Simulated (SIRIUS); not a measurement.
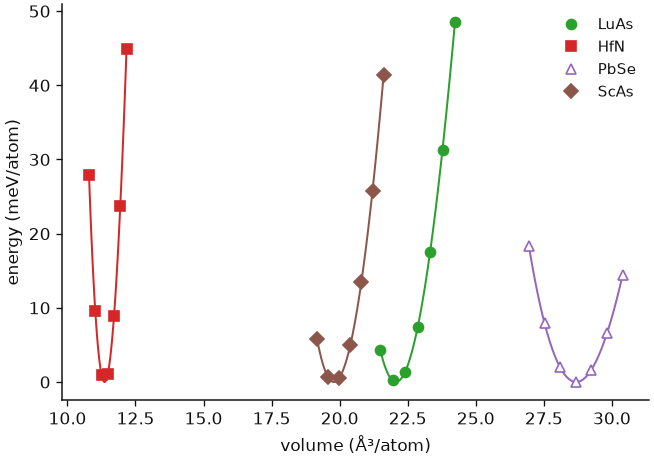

The plot gives the computed energy against volume, with one curve for each compound, for HfN, LuAs, PbSe and ScAs (all in space group Fm-3m (No. 225)).

How it was computed, with SIRIUS 7.12.0: all-electron LAPW DFT, no spin polarisation; energies at scaled volumes of the given cell, shape and fractions fixed, counted from the fit's minimum, third-order Birch-Murnaghan fit. Level: AM05.

| setting | value |
| --- | --- |
| occupations | Fermi–Dirac |
| smearing width | 0.05 eV |
| potentials | all electron FP LAPW |

Settings that differ: LuAs: k mesh 8×8×8; HfN: k mesh 10×10×10; PbSe: k mesh 8×8×8; ScAs: k mesh 8×8×8.

The numbers behind the figure:

LuAs:
| volume (Å³/atom) | energy (meV/atom) |
| --- | --- |
| 21.49 | 4.31 |
| 21.95 | 0.24 |
| 22.41 | 1.30 |
| 22.86 | 7.38 |
| 23.32 | 17.53 |
| 23.78 | 31.32 |
| 24.23 | 48.51 |

HfN:
| volume (Å³/atom) | energy (meV/atom) |
| --- | --- |
| 10.79 | 27.90 |
| 11.02 | 9.58 |
| 11.25 | 1.01 |
| 11.48 | 1.05 |
| 11.71 | 8.94 |
| 11.94 | 23.77 |
| 12.17 | 44.89 |

PbSe:
| volume (Å³/atom) | energy (meV/atom) |
| --- | --- |
| 26.95 | 18.33 |
| 27.52 | 7.95 |
| 28.10 | 1.96 |
| 28.67 | 0.03 |
| 29.24 | 1.59 |
| 29.82 | 6.61 |
| 30.39 | 14.41 |

ScAs:
| volume (Å³/atom) | energy (meV/atom) |
| --- | --- |
| 19.17 | 5.84 |
| 19.58 | 0.62 |
| 19.98 | 0.54 |
| 20.39 | 5.05 |
| 20.80 | 13.53 |
| 21.21 | 25.79 |
| 21.61 | 41.42 |

Limits of the calculation: spin-orbit coupling left out, heavy elements (PbSe).

Cost: 4 timed runs behind this (AM05 equation of state; inputs of 2 atoms) needed 5.2 to 12 min of wall time each, on one thread of various AMD EPYC and Arm Neoverse processors. The hosts were shared with other jobs.
